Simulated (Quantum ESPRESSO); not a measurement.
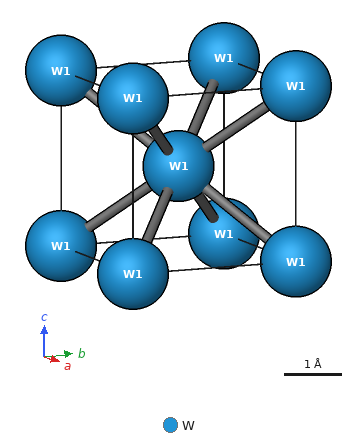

The structure (ball-and-stick view of the cell 2 times as large as that of the calculation, set on its symmetry axes, seen slightly off an axis; atoms are numbered from 1 in the order of the input). Near neighbours in the crystal (not all of them lie inside the picture): W has 8 W at 2.74 Å.

## Electronic-structure run, with input and output: W (part 1 of 2)

The run: band-structure run of W (Im-3m, 1 atom in the cell). Method and program: Kohn-Sham DFT of a periodic cell, LDA, PseudoDojo 0.4.1 SR LDA standard, no spin polarisation (Quantum ESPRESSO 7.5).

The structure derives from an entry of the Crystallography Open Database.

**The program's output**
```
This program is part of the open-source Quantum ESPRESSO suite
     for quantum simulation of materials; please cite
         "P. Giannozzi et al., J. Phys.:Condens. Matter 21 395502 (2009);
         "P. Giannozzi et al., J. Phys.:Condens. Matter 29 465901 (2017);
         "P. Giannozzi et al., J. Chem. Phys. 152 154105 (2020);
          URL
     in publications or presentations arising from this work. More details at

     Message from routine setup:
     using ibrav=0 with symmetry is DISCOURAGED, use correct ibrav instead

     G-vector sticks info
     --------------------
     sticks:   dense  smooth     PW     G-vecs:    dense   smooth      PW
     Sum         557     557    213                 8391     8391    1961

     Using Slab Decomposition

     bravais-lattice index     =            0
     lattice parameter (alat)  =       5.1792  a.u.
     unit-cell volume          =     106.9449 (a.u.)^3
     number of atoms/cell      =            1
     number of atomic types    =            1
     number of electrons       =        14.00
     number of Kohn-Sham states=           13
     kinetic-energy cutoff     =      70.0000  Ry
     charge density cutoff     =     280.0000  Ry
     scf convergence threshold =      2.0E-10
     mixing beta               =       0.5000
     number of iterations used =            8  plain     mixing
     Exchange-correlation= SLA  PW   NOGX NOGC
                           (   1   4   0   0   0   0   0)

     celldm(1)=   5.179176  celldm(2)=   0.000000  celldm(3)=   0.000000
     celldm(4)=   0.000000  celldm(5)=   0.000000  celldm(6)=   0.000000

     crystal axes: (cart. coord. in units of alat)
               a(1) = (  -0.577350   0.577350   0.577350 )
               a(2) = (   0.577350  -0.577350   0.577350 )
               a(3) = (   0.577350   0.577350  -0.577350 )

     reciprocal axes: (cart. coord. in units 2 pi/alat)
               b(1) = ( -0.000000  0.866025  0.866025 )
               b(2) = (  0.866025 -0.000000  0.866025 )
               b(3) = (  0.866025  0.866025  0.000000 )

     PseudoPot. # 1 for W  read from file:
     W.upf
     Pseudo is Norm-conserving + core correction, Zval = 14.0
     Generated using ONCVPSP code by D. R. Hamann
     Using radial grid of 1380 points,  8 beta functions with:
                l(1) =   0
                l(2) =   0
                l(3) =   1
                l(4) =   1
                l(5) =   2
                l(6) =   2
                l(7) =   3
                l(8) =   3

     atomic species   valence    mass     pseudopotential
     W                14.00   183.84000     W ( 1.00)

     48 Sym. Ops., with inversion, found

   Cartesian axes

     site n.     atom                  positions (alat units)
         1        W      tau(   1) = (   0.0000000   0.0000000   0.0000000  )

     number of k points=    72  Fermi-Dirac smearing, width (Ry)=  0.0037
                       cart. coord. in units 2pi/alat
        k(    1) = (   0.0000000   0.0000000   0.0000000), wk =   0.0011574
        k(    2) = (   0.0721688   0.0721688   0.0000000), wk =   0.0138889
        k(    3) = (   0.1443376   0.1443376   0.0000000), wk =   0.0138889
        k(    4) = (   0.2165064   0.2165064   0.0000000), wk =   0.0138889
        k(    5) = (   0.2886751   0.2886751   0.0000000), wk =   0.0138889
        k(    6) = (   0.3608439   0.3608439   0.0000000), wk =   0.0138889
        k(    7) = (  -0.4330127  -0.4330127   0.0000000), wk =   0.0069444
        k(    8) = (   0.1443376   0.0721688   0.0721688), wk =   0.0277778
        k(    9) = (   0.2165064   0.1443376   0.0721688), wk =   0.0555556
        k(   10) = (   0.2886751   0.2165064   0.0721688), wk =   0.0555556
        k(   11) = (   0.3608439   0.2886751   0.0721688), wk =   0.0555556
        k(   12) = (   0.4330127   0.3608439   0.0721688), wk =   0.0555556
        k(   13) = (   0.2886751   0.1443376   0.1443376), wk =   0.0277778
        k(   14) = (   0.3608439   0.2165064   0.1443376), wk =   0.0555556
        k(   15) = (   0.4330127   0.2886751   0.1443376), wk =   0.0555556
        k(   16) = (   0.5051815   0.3608439   0.1443376), wk =   0.0277778
        k(   17) = (   0.4330127   0.2165064   0.2165064), wk =   0.0277778
        k(   18) = (   0.5051815   0.2886751   0.2165064), wk =   0.0555556
        k(   19) = (   0.5773503   0.2886751   0.2886751), wk =   0.0092593
        k(   20) = (   0.1443376   0.1443376   0.1443376), wk =   0.0092593
        k(   21) = (   0.2165064   0.2165064   0.1443376), wk =   0.0277778
        k(   22) = (   0.2886751   0.2886751   0.1443376), wk =   0.0277778
        k(   23) = (   0.3608439   0.3608439   0.1443376), wk =   0.0277778
        k(   24) = (   0.4330127   0.4330127   0.1443376), wk =   0.0138889
        k(   25) = (  -0.0000000  -0.0000000   0.1443376), wk =   0.0069444
        k(   26) = (   0.2886751   0.2165064   0.2165064), wk =   0.0277778
        k(   27) = (   0.3608439   0.2886751   0.2165064), wk =   0.0555556
        k(   28) = (   0.4330127   0.3608439   0.2165064), wk =   0.0555556
        k(   29) = (   0.0000000  -0.0721688   0.2165064), wk =   0.0277778
        k(   30) = (   0.4330127   0.2886751   0.2886751), wk =   0.0277778
        k(   31) = (   0.5051815   0.3608439   0.2886751), wk =   0.0277778
        k(   32) = (   0.0000000  -0.1443376   0.2886751), wk =   0.0277778
        k(   33) = (   0.0721688  -0.0721688   0.2886751), wk =   0.0277778
        k(   34) = (  -0.0000000  -0.2165064   0.3608439), wk =   0.0277778
        k(   35) = (   0.0721688  -0.1443376   0.3608439), wk =   0.0555556
        k(   36) = (   0.0000000  -0.2886751   0.4330127), wk =   0.0277778
        k(   37) = (   0.0721688  -0.2165064   0.4330127), wk =   0.0555556
        k(   38) = (   0.1443376  -0.1443376   0.4330127), wk =   0.0277778
        k(   39) = (  -0.8660254  -0.3608439  -0.3608439), wk =   0.0138889
        k(   40) = (  -0.7938566  -0.2886751  -0.3608439), wk =   0.0555556
        k(   41) = (  -0.7216878  -0.2165064  -0.3608439), wk =   0.0555556
        k(   42) = (  -0.7216878  -0.2886751  -0.2886751), wk =   0.0277778
        k(   43) = (  -0.6495191  -0.2165064  -0.2886751), wk =   0.0277778
        k(   44) = (   0.2886751   0.2886751   0.2886751), wk =   0.0092593
        k(   45) = (   0.3608439   0.3608439   0.2886751), wk =   0.0277778
        k(   46) = (   0.4330127   0.4330127   0.2886751), wk =   0.0138889
        k(   47) = (   0.0000000   0.0000000   0.2886751), wk =   0.0069444
        k(   48) = (   0.4330127   0.3608439   0.3608439), wk =   0.0277778
        k(   49) = (   0.0000000  -0.0721688   0.3608439), wk =   0.0277778
        k(   50) = (  -0.0000000  -0.1443376   0.4330127), wk =   0.0277778
        k(   51) = (   0.0721688  -0.0721688   0.4330127), wk =   0.0277778
        k(   52) = (   0.0000000  -0.2165064   0.5051815), wk =   0.0277778
        k(   53) = (   0.0721688  -0.1443376   0.5051815), wk =   0.0555556
        k(   54) = (  -0.8660254  -0.2886751  -0.2886751), wk =   0.0138889
        k(   55) = (  -0.7938566  -0.2165064  -0.2886751), wk =   0.0555556
        k(   56) = (  -0.7216878  -0.1443376  -0.2886751), wk =   0.0277778
        k(   57) = (  -0.7216878  -0.2165064  -0.2165064), wk =   0.0277778
        k(   58) = (   0.4330127   0.4330127   0.4330127), wk =   0.0023148
        k(   59) = (   0.0000000   0.0000000   0.4330127), wk =   0.0069444
        k(   60) = (  -0.0000000  -0.0721688   0.5051815), wk =   0.0277778
        k(   61) = (   0.0000000  -0.1443376   0.5773503), wk =   0.0277778
        k(   62) = (   0.0721688  -0.0721688   0.5773503), wk =   0.0277778
        k(   63) = (  -0.8660254  -0.2165064  -0.2165064), wk =   0.0138889
        k(   64) = (  -0.7938566  -0.1443376  -0.2165064), wk =   0.0555556
        k(   65) = (  -0.7216878  -0.1443376  -0.1443376), wk =   0.0092593
        k(   66) = (  -0.0000000  -0.0000000   0.5773503), wk =   0.0069444
        k(   67) = (   0.0000000  -0.0721688   0.6495191), wk =   0.0277778
        k(   68) = (  -0.8660254  -0.1443376  -0.1443376), wk =   0.0138889
        k(   69) = (  -0.7938566  -0.0721688  -0.1443376), wk =   0.0277778
        k(   70) = (   0.0000000   0.0000000   0.7216878), wk =   0.0069444
        k(   71) = (  -0.8660254  -0.0721688  -0.0721688), wk =   0.0138889
        k(   72) = (  -0.8660254  -0.8660254  -0.8660254), wk =   0.0011574

     Dense  grid:     8391 G-vectors     FFT dimensions: (  27,  27,  27)

     Initial potential from superposition of free atoms

     starting charge      13.9996, renormalised to      14.0000
     Starting wfcs are   10 randomized atomic wfcs +    3 random wfcs

     Self-consistent Calculation

     iteration #  1     ecut=    70.00 Ry     beta= 0.50
     Davidson diagonalization with overlap
     ethr =  1.00E-02,  avg # of iterations =  4.3

     Threshold (ethr) on eigenvalues was too large:
     Diagonalizing with lowered threshold

     Davidson diagonalization with overlap
     ethr =  2.59E-04,  avg # of iterations =  1.9

     total energy              =    -151.84498249 Ry
     estimated scf accuracy    <       0.03719799 Ry

     iteration #  2     ecut=    70.00 Ry     beta= 0.50
     Davidson diagonalization with overlap
     ethr =  2.66E-04,  avg # of iterations =  1.9

     total energy              =    -151.84843919 Ry
     estimated scf accuracy    <       0.00238021 Ry

     iteration #  3     ecut=    70.00 Ry     beta= 0.50
     Davidson diagonalization with overlap
     ethr =  1.70E-05,  avg # of iterations =  2.2

     total energy              =    -151.84858494 Ry
     estimated scf accuracy    <       0.00022514 Ry

     iteration #  4     ecut=    70.00 Ry     beta= 0.50
     Davidson diagonalization with overlap
     ethr =  1.61E-06,  avg # of iterations =  2.0

     total energy              =    -151.84859509 Ry
     estimated scf accuracy    <       0.00000210 Ry

     iteration #  5     ecut=    70.00 Ry     beta= 0.50
     Davidson diagonalization with overlap
     ethr =  1.50E-08,  avg # of iterations =  2.7

     total energy              =    -151.84859626 Ry
     estimated scf accuracy    <       0.00000056 Ry

     iteration #  6     ecut=    70.00 Ry     beta= 0.50
     Davidson diagonalization with overlap
     ethr =  3.99E-09,  avg # of iterations =  2.0

     total energy              =    -151.84859635 Ry
     estimated scf accuracy    <          6.8E-09 Ry

     iteration #  7     ecut=    70.00 Ry     beta= 0.50
     Davidson diagonalization with overlap
     ethr =  4.84E-11,  avg # of iterations =  2.1

     total energy              =    -151.84859636 Ry
     estimated scf accuracy    <          1.7E-09 Ry

     iteration #  8     ecut=    70.00 Ry     beta= 0.50
     Davidson diagonalization with overlap
     ethr =  1.22E-11,  avg # of iterations =  2.0

     End of self-consistent calculation

          k = 0.0000 0.0000 0.0000 (  1055 PWs)   bands (ev):

   -51.9848 -15.5303 -15.5303 -15.5303  12.5778  20.9254  20.9254  20.9254
    24.3676  24.3676  36.7793  36.7793  36.7793

          k = 0.0722 0.0722 0.0000 (  1045 PWs)   bands (ev):

   -51.9758 -15.6239 -15.5595 -15.5308  12.9126  20.7273  20.8770  21.2511
    24.0721  24.3734  37.0509  37.3376  37.5648

          k = 0.1443 0.1443 0.0000 (  1043 PWs)   bands (ev):

   -51.9513 -15.8741 -15.6386 -15.5321  13.8271  20.2285  20.6344  22.2033
    23.6832  24.4213  37.5061  38.9097  39.0906

          k = 0.2165 0.2165 0.0000 (  1049 PWs)   bands (ev):

   -51.9177 -16.2034 -15.7449 -15.5339  14.9978  19.6256  20.3370  23.7016
    23.7600  24.5673  36.9957  38.7191  41.2703

          k = 0.2887 0.2887 0.0000 (  1061 PWs)   bands (ev):

   -51.8839 -16.5199 -15.8491 -15.5357  15.7914  19.0903  20.7502  24.1331
    24.8238  25.5758  35.5241  36.3664  43.1398

          k = 0.3608 0.3608 0.0000 (  1060 PWs)   bands (ev):

   -51.8591 -16.7443 -15.9242 -15.5371  15.9428  18.7320  22.0521  24.3732
    25.1058  27.4292  34.1386  34.2444  40.1894

          k =-0.4330-0.4330 0.0000 (  1048 PWs)   bands (ev):

   -51.8500 -16.8249 -15.9514 -15.5377  15.9165  18.6068  22.9818  24.2657
    25.2362  28.3229  33.1894  33.7529  38.9170

          k = 0.1443 0.0722 0.0722 (  1044 PWs)   bands (ev):

   -51.9591 -15.7963 -15.5914 -15.5534  13.5425  20.4706  20.5937  21.9445
    23.6571  24.4779  37.5144  38.3543  38.6769

          k = 0.2165 0.1443 0.0722 (  1049 PWs)   bands (ev):

   -51.9300 -16.0746 -15.6864 -15.5639  14.6304  19.9318  20.2214  23.2200
    23.4472  24.6819  37.7960  39.0294  39.9699

          k = 0.2887 0.2165 0.0722 (  1054 PWs)   bands (ev):

   -51.8963 -16.3801 -15.8066 -15.5681  15.7163  19.3610  20.1329  23.6737
    24.9016  25.0091  36.3739  37.7924  41.8376

          k = 0.3608 0.2887 0.0722 (  1059 PWs)   bands (ev):

   -51.8670 -16.6348 -15.9107 -15.5709  16.1710  18.9299  20.9550  24.1169
    25.1350  26.9578  34.6365  35.5670  40.7268

          k = 0.4330 0.3608 0.0722 (  1061 PWs)   bands (ev):

   -51.8500 -16.7782 -15.9704 -15.5725  16.1711  18.7015  22.1318  24.2057
    25.4612  28.4798  33.0863  34.3737  38.9645

          k = 0.2887 0.1443 0.1443 (  1056 PWs)   bands (ev):

   -51.9009 -16.3127 -15.7789 -15.6094  15.7485  19.5654  19.7373  23.3504
    24.8676  25.0597  37.0169  38.6456  40.7459

          k = 0.3608 0.2165 0.1443 (  1062 PWs)   bands (ev):

   -51.8716 -16.5239 -15.9160 -15.6299  16.6395  19.1190  19.8949  23.6629
    25.1954  26.9491  35.0797  37.4828  39.8770

          k = 0.4330 0.2887 0.1443 (  1057 PWs)   bands (ev):

   -51.8500 -16.6661 -16.0307 -15.6385  16.8353  18.8919  20.7369  24.0516
    25.3729  28.9400  33.0170  35.8420  38.7279

          k = 0.5052 0.3608 0.1443 (  1057 PWs)   bands (ev):

   -51.8421 -16.7159 -16.0746 -15.6410  16.8052  18.8203  21.2774  24.0822
    25.6674  29.9294  31.8963  35.2181  38.2465

          k = 0.4330 0.2165 0.2165 (  1067 PWs)   bands (ev):

   -51.8500 -16.5931 -16.0812 -15.6680  17.3506  18.9471  19.9994  23.9697
    25.2197  29.1909  33.0504  36.8798  38.4091

          k = 0.5052 0.2887 0.2165 (  1060 PWs)   bands (ev):

   -51.8376 -16.5941 -16.2223 -15.6830  17.5357  19.0114  20.2412  24.3391
    25.3332  30.9868  31.3848  35.3829  38.6936

          k = 0.5774 0.2887 0.2887 (  1075 PWs)   bands (ev):

   -51.8330 -16.4320 -16.4320 -15.6963  17.8259  19.5304  19.5304  24.9534
    24.9534  30.2475  33.4980  33.4980  39.6036

          k = 0.1443 0.1443 0.1443 (  1046 PWs)   bands (ev):

   -51.9374 -16.0356 -15.5978 -15.5978  14.3936  20.0068  20.0068  23.2348
    24.1116  24.1116  37.9815  39.1034  39.1034

          k = 0.2165 0.2165 0.1443 (  1054 PWs)   bands (ev):

   -51.9076 -16.2976 -15.7162 -15.6066  15.5727  19.4216  19.6283  24.0436
    24.5349  24.9682  37.7681  38.5581  39.6700

          k = 0.2887 0.2887 0.1443 (  1056 PWs)   bands (ev):

   -51.8778 -16.5282 -15.8577 -15.6155  16.4645  18.9609  19.9210  24.2739
    24.8915  26.9646  35.8608  36.1738  39.8486

          k = 0.3608 0.3608 0.1443 (  1057 PWs)   bands (ev):

   -51.8558 -16.6845 -15.9688 -15.6221  16.6221  18.6719  21.1684  24.4988
    25.1660  28.8004  33.1843  34.9241  38.7051

          k = 0.4330 0.4330 0.1443 (  1060 PWs)   bands (ev):

   -51.8478 -16.7397 -16.0106 -15.6245  16.5849  18.5738  21.9979  24.5141
    25.2770  29.6269  32.0335  34.4604  38.1760

          k =-0.0000-0.0000 0.1443 (  1036 PWs)   bands (ev):

   -51.9670 -15.6555 -15.5891 -15.5891  13.2410  20.8802  20.8802  21.2353
    23.4182  24.7085  37.8145  37.8781  37.8781

          k = 0.2887 0.2165 0.2165 (  1068 PWs)   bands (ev):

   -51.8817 -16.4796 -15.8065 -15.6745  16.7438  19.0996  19.1918  24.2687
    24.8719  27.0302  36.3090  37.8337  38.2343

          k = 0.3608 0.2887 0.2165 (  1060 PWs)   bands (ev):
```

Timing: the LDA band structure behind this took 21 s (wall time) on one thread of Arm Neoverse V1. The host was shared with other jobs, which can slow a run.
